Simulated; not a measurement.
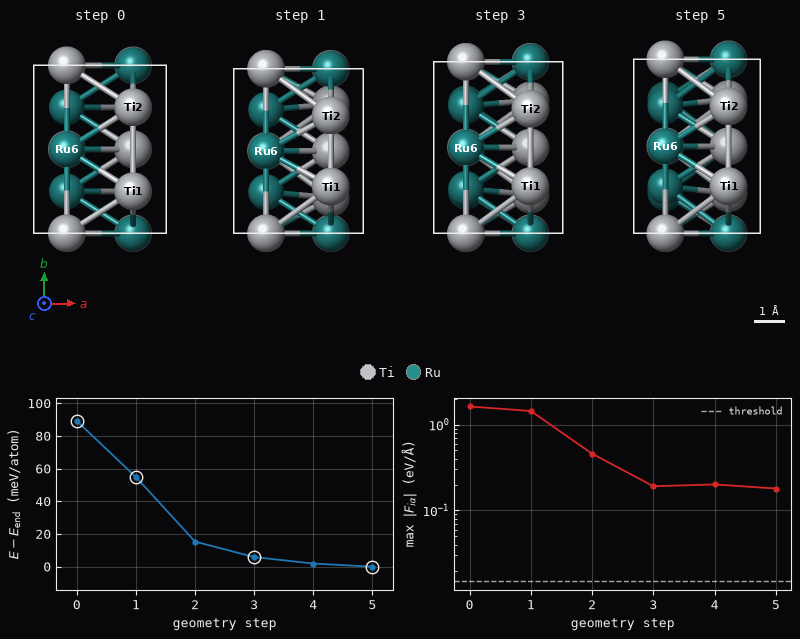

Frames of a relaxation of a crystal of TiRu (set up in Amm2), marked on the history of the run. The picture is a ball-and-stick view of the conventional cell (2 times the calculation's cell), seen along the c axis. Lengths and directions refer to the drawn axes.

Case: 4 of 8 Ru sites taken by Ti, cell and atoms relaxed.

Level of theory: DFT r2SCAN, scalar-relativistic, plane waves, PAW. Set-up: plane-wave cutoff 500 eV; k-point mesh 8 × 6 × 6; occupations gaussian; smearing width 0.1 eV; no spin polarisation; cell and atoms relaxed; force threshold 0.015 eV/Å; at most 60 steps.

### What happens along the run?

The run was cut off at its time limit before it had confirmed the relaxation, so the last structure need not be the relaxed one. A Ru atom moves most relative to the cell: 0.21 Å along +c. By element the largest moves are Ru 0.21 Å, Ti 0.17 Å. Cell: a 4.451 → 4.243 Å (−4.7 %), b 5.638 → 5.839 Å (+3.6 %), c 9.766 → 9.637 Å (−1.3 %). Volume −2.6 %. Among the contacts that change: Ti–Ti 2.819 → 3.159 Å, Ru–Ru 2.819 → 3.150 Å, Ru–Ti 2.757 → 2.448 Å, Ru–Ti 2.757 → 2.571 Å. The space group stays Amm2 (No. 38). Over 5 geometry steps the energy falls by 89.2 meV per atom. The largest force component goes from 1.6 to 0.18 eV/Å. Pressure: −7.36 GPa at the start and 0.25 GPa at the end. From step 0 to 1: Ti atoms move most (0.19 Å), volume −8.0 %, energy −34.3 meV per atom. From step 1 to 3: Ti atoms move most (0.06 Å), volume +5.4 %, energy −49.0 meV per atom. From step 3 to 5: a Ti atom moves most (0.08 Å), volume +0.4 %, energy −5.9 meV per atom.

The r2SCAN cell relaxation behind this (8 atoms in its input) was stopped at its time limit after 12 min of wall time on one thread of Intel Xeon Platinum 8488C (Sapphire Rapids), with a peak memory of 1.1 GiB. The command was `dft run input.yaml --threads 1 --pin off --max-ram 2560MiB --backend cpu --events-out ev --progress --plain --runs-dir out`. The host was shared with other jobs. The program was a development build.
